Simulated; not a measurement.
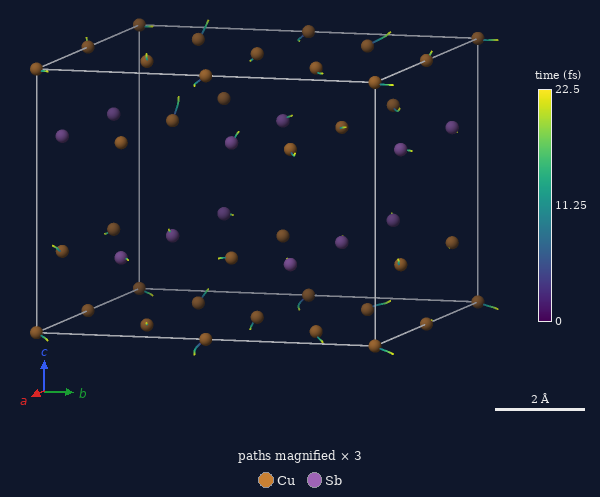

Molecular dynamics of a 24-atom cell of Cu₂Sb (built on the measured structure type), of which 22 fs are on record. Lines trace each atom's path, coloured by time; spheres stand at the starting positions. The excursions are magnified 3 times. Seen slightly off an axis in the simulation cell.

The calculation used DFT, PBE, plane waves, PAW. Settings: plane-wave cutoff 420 eV; k-point mesh 2 × 2 × 2; Fermi-Dirac smearing 0.086 eV; Langevin thermostat and barostat (NPT); set temperature 1000 K; time step 1.5 fs.

Input file:
```yaml
crystal:
  lattice:
    - [8.0207937705, 0.0, 0.0]
    - [0.0, 8.0207937705, 0.0]
    - [0.0, 0.0, 6.0272542844]
  atoms:
    - { symbol: Cu, position: [0.0, 0.0, 0.0] }
    - { symbol: Cu, position: [0.25, 0.25, 0.0] }
    - { symbol: Cu, position: [0.25, 0.0, 0.2666302716] }
    - { symbol: Cu, position: [0.0, 0.25, 0.7333697284] }
    - { symbol: Sb, position: [0.25, 0.0, 0.7034489937] }
    - { symbol: Sb, position: [0.0, 0.25, 0.2965510063] }
    - { symbol: Cu, position: [0.0, 0.5, 0.0] }
    - { symbol: Cu, position: [0.25, 0.75, 0.0] }
    - { symbol: Cu, position: [0.25, 0.5, 0.2666302716] }
    - { symbol: Cu, position: [0.0, 0.75, 0.7333697284] }
    - { symbol: Sb, position: [0.25, 0.5, 0.7034489937] }
    - { symbol: Sb, position: [0.0, 0.75, 0.2965510063] }
    - { symbol: Cu, position: [0.5, 0.0, 0.0] }
    - { symbol: Cu, position: [0.75, 0.25, 0.0] }
    - { symbol: Cu, position: [0.75, 0.0, 0.2666302716] }
    - { symbol: Cu, position: [0.5, 0.25, 0.7333697284] }
    - { symbol: Sb, position: [0.75, 0.0, 0.7034489937] }
    - { symbol: Sb, position: [0.5, 0.25, 0.2965510063] }
    - { symbol: Cu, position: [0.5, 0.5, 0.0] }
    - { symbol: Cu, position: [0.75, 0.75, 0.0] }
    - { symbol: Cu, position: [0.75, 0.5, 0.2666302716] }
    - { symbol: Cu, position: [0.5, 0.75, 0.7333697284] }
    - { symbol: Sb, position: [0.75, 0.5, 0.7034489937] }
    - { symbol: Sb, position: [0.5, 0.75, 0.2965510063] }
kpoints:
  mp_grid: { grid: [2, 2, 2] }
hamiltonian:
  xc: pbe
scf:
  occupations: { method: fermi_dirac, width: 0.086 }
md:
  ensemble: npt_langevin
  temperature: 1000
  timestep: 1.5
  n_steps: 20
  initial_velocities: maxwell_boltzmann
  seed: 9484
```

Launched with:
```bash
dft run input.yaml --threads 4 --pin off --max-ram 4608MiB --backend cpu --events-out ev --progress --plain --runs-dir out
```

How do the atoms move?

Answer. Root-mean-square distances from the starting positions over the second half, with the common drift of all atoms taken out: Cu 0.11 Å, Sb 0.06 Å. The run lasts only 22 fs, too short to tell vibration from diffusion. Over the second half the temperature averages 847 K (spread ±25 K). The potential energy in the second half lies on average 15.4 meV per atom above the first frame. The mean pressure there is 3.9 GPa. The volume ends +2.1 % from the start. The run was cut off by its time limit after 15 steps.

The PBE dynamics run behind this (24 atoms in its input) was stopped at its time limit after 7.6 min of wall time on 4 threads of Arm Neoverse N1, with a peak memory of 2.8 GiB. The host was shared with other jobs. The program was a development build.
